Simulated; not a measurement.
## ZnO: a failed or faulty run and its cure

System: ZnO (P2₁, 4 atoms in the cell).
Method of the first run: DFT, PBE, plane waves, PAW.

The structure derives from an entry of the Crystallography Open Database. Text and figures count atoms from 1; the logs count them from 0 in places.

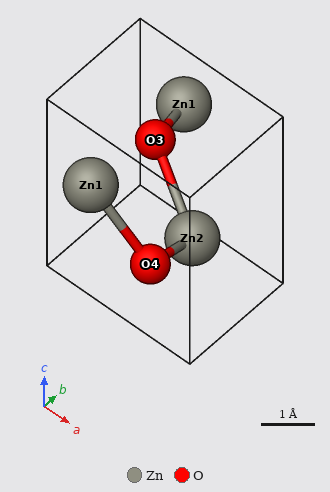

Fig. 1: The structure (ball-and-stick view of the cell of the calculation, set on other vectors, seen slightly off an axis; atoms are numbered from 1 in the order of the input). Near neighbours in the crystal (not all of them lie inside the picture): Zn has 4 O at 2.02 to 2.05 Å; O has 4 Zn at 2.02 to 2.05 Å.

## Input, the first run
```yaml
crystal:
  lattice:
    - [3.3338475416, 0.0, 0.0]
    - [-1.6669237708, 2.8871966634, 0.0]
    - [0.0, 0.0, 5.3812628998]
  atoms:
    - { symbol: Zn, position: [0.3073199932, 0.6666666667, 0.0014808809] }
    - { symbol: Zn, position: [0.6926800068, 0.3333333333, 0.5014808809] }
    - { symbol: O, position: [0.3542137647, 0.6666666667, 0.3806191191] }
    - { symbol: O, position: [0.6457862353, 0.3333333333, 0.8806191191] }
basis:
  ecutwfc: 520.0
kpoints:
  mp_grid: { grid: [9, 9, 6] }
hamiltonian:
  xc: pbe
scf:
  occupations: { method: gaussian, width: 0.05 }
  max_iter: 50
output:
  forces: true
  eigenvalues: true
  stress: true
magnetization:
  spin_polarized: [1, 2]
```

Command:
```bash
dft run input.yaml --threads 1 --pin off --max-ram 2048MiB --backend cpu --events-out ev --progress --plain --runs-dir out
```

Hardware: 1 thread of Intel Xeon (Granite Rapids), 32 GiB of memory available, shared host.

## Output (the first run)
```
Error: YAML parse error: error: line 25 column 19: expected string scalar
  --> <input>:25:19
   |
23 |   stress: true
24 | magnetization:
25 |   spin_polarized: [1, 2]
   |                   ^ expected string scalar
```

**What went wrong, and how is the input to be mended?**

A setting was made wrong on purpose: a value of the wrong type (`magnetization.spin_polarized`). The program refused the input: “YAML parse error: error: line 25 column 19: expected string scalar --> <input>:25:19 | 23 | stress: true 24 | magnetization: 25 | spin_polarized: [1, 2] | ^ expected string scalar”

A run of the same system that converges differs from this input as follows (lines with − go, lines with + come):
```diff
-  max_iter: 50
-magnetization:
-  spin_polarized: [1, 2]
```

## Output, shortened to warnings, some set-up lines, iterations and results (the second run)
```
Basis set: ecut = 520 eV, 1389 PW (Γ), exchange–correlation on 50×50×90 points (8 copies of the dense FFT grid, shifted against one another)
Symmetry: 2 space group operations
k-points: 164 of 486 (time reversal used)
Initial density: superposition of atomic densities (neutral atoms: chi_scale 0, normalization atom), corrected by the library's trained network
[...]
SCF iter   1: F=—  HF=-7773.645030 eV  |F-HF|=—  |Δ(HF+E_count)|=         —  Δρ=1.23e-3  dr2=3.00e-4  ethr=1.77e-3  ⟨swp⟩=5.7  Hψ=16035  notcnv=0
SCF iter   2: F=—  HF=-7773.646288 eV  |F-HF|=—  |Δ(HF+E_count)|=   1.26e-3  Δρ=8.20e-4  dr2=1.68e-4  ethr=8.33e-7  ⟨swp⟩=2.9  Hψ=8361  notcnv=0
SCF iter   3: F=—  HF=-7773.646366 eV  |F-HF|=—  |Δ(HF+E_count)|=   7.75e-5  Δρ=3.54e-4  dr2=3.76e-5  ethr=4.65e-7  ⟨swp⟩=2.0  Hψ=6230  notcnv=0
SCF iter   4: F=—  HF=-7773.646346 eV  |F-HF|=—  |Δ(HF+E_count)|=   1.95e-5  Δρ=6.45e-5  dr2=1.52e-6  ethr=1.05e-7  ⟨swp⟩=2.0  Hψ=6232  notcnv=0
SCF iter   5: F=—  HF=-7773.646348 eV  |F-HF|=—  |Δ(HF+E_count)|=   1.41e-6  Δρ=4.04e-5  dr2=6.06e-7  ethr=4.23e-9  ⟨swp⟩=2.0  Hψ=6501  notcnv=0
SCF iter   6: F=—  HF=-7773.646348 eV  |F-HF|=—  |Δ(HF+E_count)|=   4.74e-7  Δρ=2.15e-5  dr2=1.55e-7  ethr=1.68e-9  ⟨swp⟩=2.0  Hψ=6560  notcnv=0
SCF iter   7: F=-7773.646348 eV  HF=-7773.646348 eV  |F-HF|=2.05e-8  |Δ(HF+E_count)|=   1.03e-7  Δρ=9.83e-6  dr2=3.54e-8  ethr=2.78e-10  ⟨swp⟩=4.5  Hψ=13873  notcnv=0
SCF 1 converged in 7 iterations: F = -7773.646348 eV  dr2 = 3.54e-8
SCF converged after 7 iterations
Free energy (F): -7773.646348 eV
Harris-Foulkes:  -7773.646348 eV  (|F-HF|=2.05e-8)
Internal energy: -7773.646348 eV  (E = F + TS)
E sigma→0 (E₀):  -7773.646348 eV
Fermi energy:    6.345125 eV
--- Per-component energies (eV) ---
  E_band       = 30.761312
  E_kinetic    = 606.829212
  E_local      = -4128.316445  (includes V_loc(G=0)·N_el)
  E_nonlocal   = 1336.403196
  E_hartree    = 1692.729594
  E_xc         = -418.126553
  E_vxc        = -287.359278  (∫ρ·V_xc dr)
  E_paw        = -3981.727855  (= ΣΔE_a)
  E_vpaw       = -882.251002  (= ΣTr[D̂ρ^β])
  E_aug_tail   = 0.001604  (compensation charges beyond the density's cutoff)
  E_ewald      = -2881.439101
  E_smearing   = -0.000000  (= −TS)
  E_closure    = -0.000000  (closes the sum)
  Σ components = -7773.646348   (vs F -7773.646348, Δ=0.00e0)
--- Forces (eV/Å), atoms counted from 1 ---
  atom   1  Zn     0.16520101     0.00808137     0.01834754
  atom   2  Zn    -0.16520101    -0.00808137     0.01834754
  atom   3  O     -0.07256750     0.00763583    -0.01835992
  atom   4  O      0.07256750    -0.00763583    -0.01835992
  max |Σ_I F_I| component: 2.48e-5 eV/Å
--- Stress (GPa, compression-positive) ---
       -5.951732      -0.007155       0.000000
       -0.007155      -5.807164       0.000000
        0.000000       0.000000      -5.910742
  P = ⅓ Tr σ = -5.8899 GPa (-58.899 kbar)
```

## The two runs side by side

| quantity | the first run | the second run |
| --- | --- | --- |
| outcome | refused | converged |
| free energy per atom (eV) | – | −1943.4116 |
| gap on the mesh (eV) | – | 0.67 |
| pressure (GPa) | – | −5.89 |
| volume per atom (Å³) | – | 12.95 |
| largest force (eV/Å) | – | 0.166 |
| SCF iterations | – | 7 |
| irreducible k-points | – | 164 |
| plane waves at Γ | – | 1389 |

Notes on the second run: The cell is under a tension of 5.9 GPa at this level, so it is not at its volume of zero pressure.
